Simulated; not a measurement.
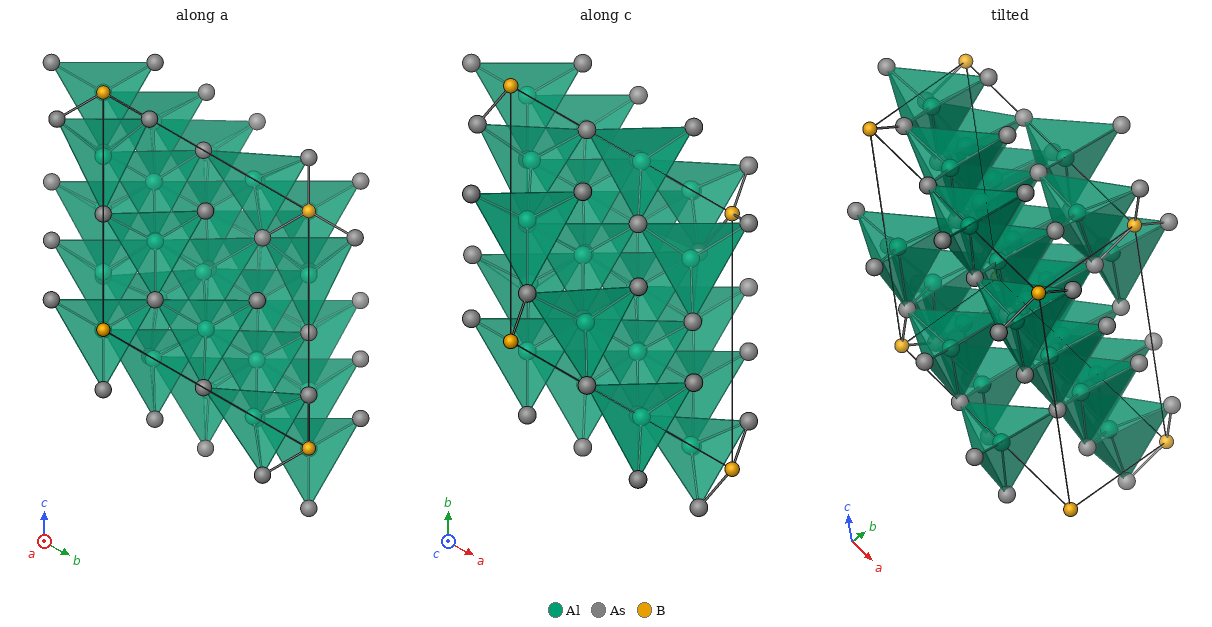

View along the a axis, along the c axis and slightly off an axis, drawn as a polyhedral model. The simulation cell is drawn as a box. A few atoms beyond the faces are included.

The stoichiometry is Al16BAs16. The cell comprises 1 formula unit: 16 Al, 1 B, 16 As. The polyhedra are AlAs4 tetrahedra; they share corners. Each Al atom is coordinated by four As in a distorted tetrahedral arrangement. Around each B lie three As in a trigonal planar arrangement. The bonds build a three-dimensional framework.

The model was built from a structure listed in the Materials Project, repeated into a supercell with a point defect put in. The atoms were relaxed in a fixed cell with the program, DFT PBE, scalar-relativistic, plane waves, PAW.

Time and hardware: the PBE relaxation behind this (33 atoms in its input) took 3.1 min (wall time) on 4 threads of Arm Neoverse V1, with a peak memory of 2.6 GiB. The host was shared with other jobs. The program was a development build.
